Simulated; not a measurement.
Ni₃Ge: several calculations on one system

## 1. Vibrations

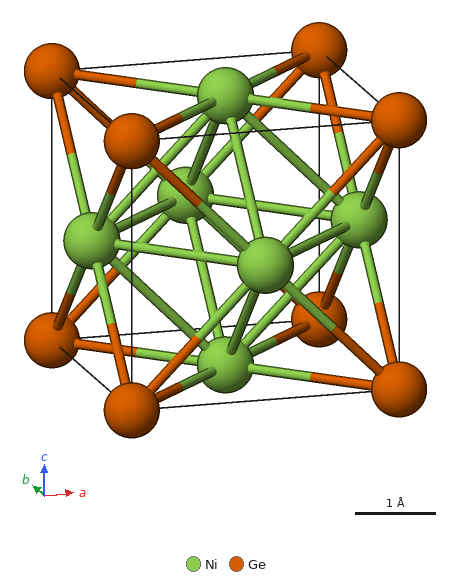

Normal modes of a crystal of Ni₃Ge, space group Pm-3m (No. 221), at the zone centre. A ball-and-stick model of the cell of the calculation, seen slightly off an axis.

The calculation used an electronic-structure code, DFT LDA, scalar-relativistic, plane waves, PAW. Settings: plane-wave cutoff 420 eV; k-point mesh 12 × 12 × 12; occupations fermi dirac; smearing width 0.15 eV; no spin polarisation.

The frequencies depend somewhat on the k-mesh and the smearing.

Which optical modes does it have, at what frequencies, and is it stable there?

Answer. The calculation's cell holds 4 atoms, so there are 9 optical modes, in 3 levels. The optical modes span 2T₁u + T₂u. No level is unstable.

```
level  symmetry  frequency (cm⁻¹)         activity
    1       T₁u               175  infrared-active
    2       T₂u               199           silent
    3       T₁u               305  infrared-active
```

In this calculation the crystal has no gap, so free carriers would screen its infrared response.

The modes drawn as arrows (one member of each degenerate set):

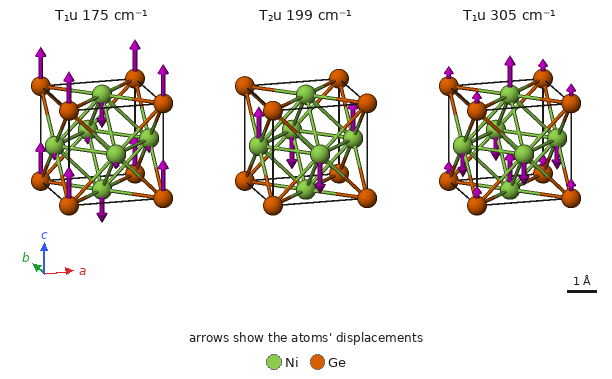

Limits of the set-up: an element that often carries a moment was run without spin polarisation.

## 2. Vibrations

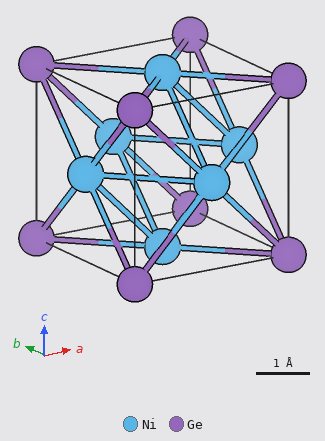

Lattice vibrations of crystalline Ni$_{3}$Ge relaxed at 6 GPa, at the zone centre. Style: ball-and-stick. Shown: the cell of the calculation, from a free direction.

Method: DFT PBEsol, scalar-relativistic, plane waves, PAW.

Input
```yaml
crystal:
  lattice:
    - [3.4964885621, 0.0, 0.0]
    - [0.0, 3.4964885621, 0.0]
    - [0.0, 0.0, 3.4964885621]
  atoms:
    - { symbol: Ni, position: [0.5, 0.0, 0.5] }
    - { symbol: Ni, position: [0.0, 0.5, 0.5] }
    - { symbol: Ni, position: [0.5, 0.5, 0.0] }
    - { symbol: Ge, position: [0.0, 0.0, 0.0] }
basis:
  ecutwfc: 420
kpoints:
  mp_grid: { grid: [12, 12, 12] }
hamiltonian:
  xc: pbesol
scf:
  occupations: { method: fermi_dirac, width: 0.15 }
output:
  eigenvalues: true
phonons:
  method: dfpt
  eigenvectors: true
```

Launched with:
```bash
dft run input.yaml --threads 2 --pin off --max-ram 6144MiB --backend cpu --events-out ev --progress --plain --runs-dir out
```

The frequencies depend somewhat on the k-mesh and the smearing.

List the optical modes.

The calculation's cell holds 4 atoms, so there are 9 optical modes, in 3 levels. The optical modes span 2T₁u + T₂u. No level is unstable.

```csv
level,symmetry,frequency (cm⁻¹),activity
1,T₁u,184,infrared-active
2,T₂u,207,silent
3,T₁u,314,infrared-active
```

In this calculation the crystal has no gap, so free carriers would screen its infrared response.

The modes drawn as arrows (one member of each degenerate set):

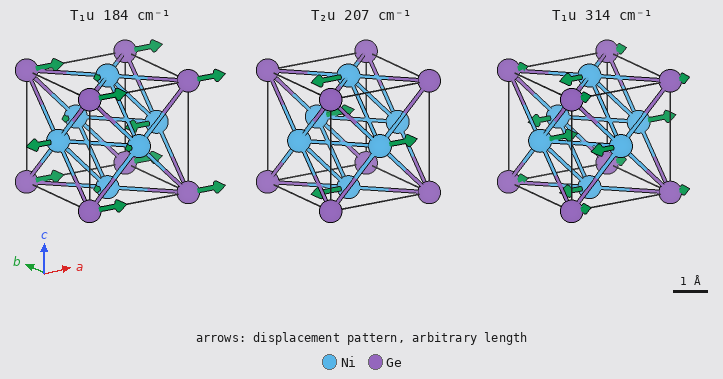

Limits of the set-up: an element that often carries a moment was run without spin polarisation.

## 3. One mode

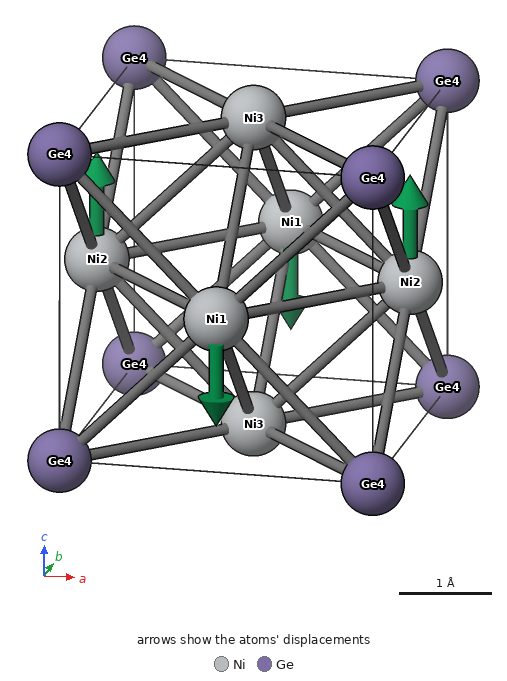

One vibrational mode of solid Ni$_{3}$Ge at 0.98 times its rest volume at the zone centre. Displacements are drawn as green arrows; their common scale and sign are arbitrary. Style: ball-and-stick. Shown: the cell of the calculation, from a free direction.

The calculation used DFT PBEsol, scalar-relativistic, plane waves, PAW. Settings: plane-wave cutoff 420 eV; k-point mesh 12 × 12 × 12; occupations fermi dirac; smearing width 0.15 eV; no spin polarisation.

The frequencies depend somewhat on the k-mesh and the smearing.

### Describe the mode and give its frequency.

This is the T₂u mode (triply degenerate; one member of the set is drawn) at 204 cm⁻¹, optical level 2 of 3, counted from below, silent by symmetry (neither infrared- nor Raman-active). The Ge atoms stay at rest; atoms of one kind move against one another, with no net shift of their sublattice.

Limits of the set-up: an element that often carries a moment was run without spin polarisation.

## 4. Softest mode

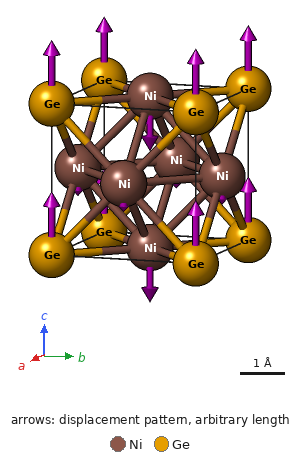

The lowest optical mode of solid Ni3Ge, space group Pm-3m (No. 221), at the zone centre. Displacements are drawn as purple arrows; their common scale and sign are arbitrary. A ball-and-stick model of the cell of the calculation, seen slightly off an axis.

The calculation used DFT PBEsol, scalar-relativistic, plane waves, PAW. (plane-wave cutoff 420 eV; k-point mesh 12 × 12 × 12; occupations fermi dirac; smearing width 0.15 eV; no spin polarisation)

The frequencies depend somewhat on the k-mesh and the smearing.

Is this crystal at a minimum with respect to the drawn distortion?

Yes: this softest mode has a real frequency, and so have all others here. That speaks for this wave vector alone: the rest of the zone isn't judged here. This is the T₁u mode (triply degenerate; one member of the set is drawn) at 21.4 meV, the lowest optical level, infrared-active by symmetry. All motion is along c; the kinetic energy is shared as Ge 63 %, Ni 37 %. In this calculation the crystal has no gap, so free carriers would screen its infrared response.

Limits of the set-up: an element that often carries a moment was run without spin polarisation.

## 5. Softest mode

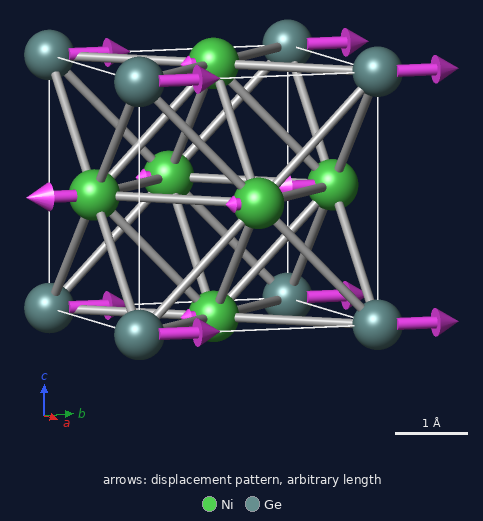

The lowest optical mode of solid Ni3Ge at 1.02 times its rest volume, space group Pm-3m (No. 221), at the zone centre. The pink arrows are the displacements of the atoms (eigenvector over the root of the mass), of arbitrary overall length and sign. The picture is a ball-and-stick view of the cell of the calculation, seen slightly off an axis.

Level of theory: DFT PBEsol, scalar-relativistic, plane waves, PAW. Set-up: plane-wave cutoff 420 eV; k-point mesh 12 × 12 × 12; occupations fermi dirac; smearing width 0.15 eV; no spin polarisation.

The frequencies depend somewhat on the k-mesh and the smearing.

Is the structure stable against all modes at this point?

Answer. Yes: this softest mode has a real frequency, and so have all others here. That speaks for this wave vector alone: the rest of the zone isn't judged here. This is the T₁u mode (triply degenerate; one member of the set is drawn) at 165 cm⁻¹, the lowest optical level, infrared-active by symmetry. All motion is along b; the kinetic energy is shared as Ge 63 %, Ni 37 %. In this calculation the crystal has no gap, so free carriers would screen its infrared response.

Limits of the set-up: an element that often carries a moment was run without spin polarisation.

Wall times: LDA phonon run, 2.2 min on 2 threads of Arm Neoverse V2; PBEsol phonon run (4 runs), 2.3 to 2.6 min each on 2 threads of Arm Neoverse V1. The times give a sense of scale, and aren't a controlled comparison. The hosts were shared, so the times are rough. The program was a development build.
